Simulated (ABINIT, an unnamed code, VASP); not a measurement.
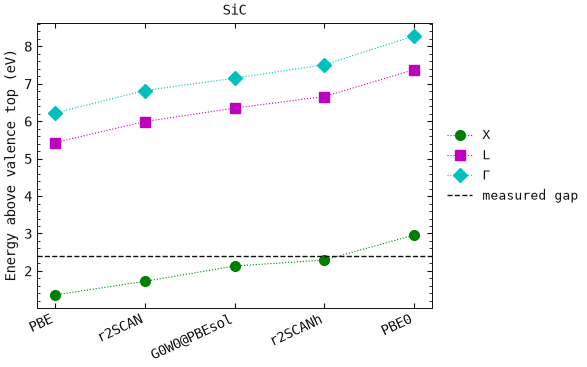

Lowest conduction level at each named k point, counted from the valence-band top at Γ, by several methods on one cell of zincblende SiC, space group F-43m (No. 216), 2 atoms in the primitive cell; cubic a = 4.358 Å. All runs are without spin-orbit coupling and carry no moments. The dashed line is the measured gap, 2.40 eV (doi:10.1038/s41598-020-64415-4).

| method | program | X (eV) | L (eV) | Γ (eV) |
| --- | --- | --- | --- | --- |
| PBE | unnamed-code LAPW | 1.36 | 5.43 | 6.22 |
| r2SCAN | unnamed-code LAPW | 1.72 | 5.99 | 6.82 |
| G0W0@PBEsol | ABINIT | 2.13 | 6.35 | 7.15 |
| r2SCANh | unnamed code | 2.29 | 6.66 | 7.51 |
| PBE0 | VASP | 2.96 | 7.38 | 8.28 |

### What does G0W0@PBE give? It was run as: PBE, VASP PAW PBE potentials, release 64 (Si_GW, C_GW), 6×6×6 k mesh, 500 eV cutoff, Gaussian smearing of 0.01 eV (VASP 6.6.1), G0W0 with GW iterations 1, cutoff of the response function 200 eV, frequency points 50 and empty bands 132.

It starts from PBE, whose row gives 1.36 eV at X in another program. G0W0@PBE gives 2.24 eV at X, 6.56 eV at L and 7.36 eV at Γ, which is +0.88 eV from PBE at X.

### How far does each method lie from the measured gap?

The misses are −1.04 eV for PBE, −0.68 eV for r2SCAN, −0.27 eV for G0W0@PBEsol, −0.16 eV for G0W0@PBE, −0.11 eV for r2SCANh and +0.56 eV for PBE0. The measured value also holds zero-point and thermal shifts, which these runs lack.

### How do the methods rank at X?

From low to high: PBE 1.36, r2SCAN 1.72, G0W0@PBEsol 2.13, G0W0@PBE 2.24, r2SCANh 2.29, PBE0 2.96 eV. Too close to rank are G0W0@PBEsol against G0W0@PBE (different programs, potentials, cutoffs and GW settings) and G0W0@PBE against r2SCANh (different programs and potentials).

Settings. PBE: all-electron LAPW, 10×10×10 k mesh, Fermi-Dirac smearing of 0.05 eV (unnamed code). r2SCAN: all-electron LAPW, 10×10×10 k mesh, Fermi-Dirac smearing of 0.05 eV (unnamed code). G0W0@PBEsol: PBEsol, PseudoDojo NC SR PBEsol v0.4.1 standard, 6×6×6 k mesh, 1116 eV cutoff, fixed occupations (ABINIT), G0W0 with cutoff of the screening (Ha) 6, bands in the sums 60, wave-function cutoff in the screening (Ha) 25, frequency treatment Godby-Needs plasmon pole and extrapolar completion of the band sums yes. r2SCANh: unnamed-code PAW, 6×6×6 k mesh, 500 eV cutoff, Fermi-Dirac smearing of 0.05 eV (unnamed code). PBE0: VASP PAW PBE potentials, release 64 (Si, C), 8×8×8 k mesh, 520 eV cutoff, Gaussian smearing of 0.02 eV (VASP 6.6.1).

These are six of the 56 methods that were run on this cell. Runs that lie over 0.07 eV from the median of the programs for their method weren't drawn. The runs come from different programs and meshes, which adds differences of its own. LDA, GGA and most meta-GGA functionals understate gaps. r2SCANh and PBE0: the k mesh is thin for exact exchange. r2SCANh and PBE0: the PAW data sets were made with another functional. G0W0@PBEsol: the k mesh is thin for GW. G0W0@PBE: bands, screening cutoff and mesh are small and nothing is extrapolated, so the quasiparticle values aren't converged. The GW runs differ in bands or cutoffs. The GW values are at finite bands, cutoffs and mesh, short of the basis limit.

Cost (inputs of 2 atoms), wall time: PBE band structure in the unnamed code, 11 s on one thread; r2SCAN band structure in the unnamed code, 20 s on one thread; r2SCANh band structure in the unnamed code, 76 s on 2 threads. Each time covers all that its run computed. The hosts were shared, and the unnamed code was a development build.
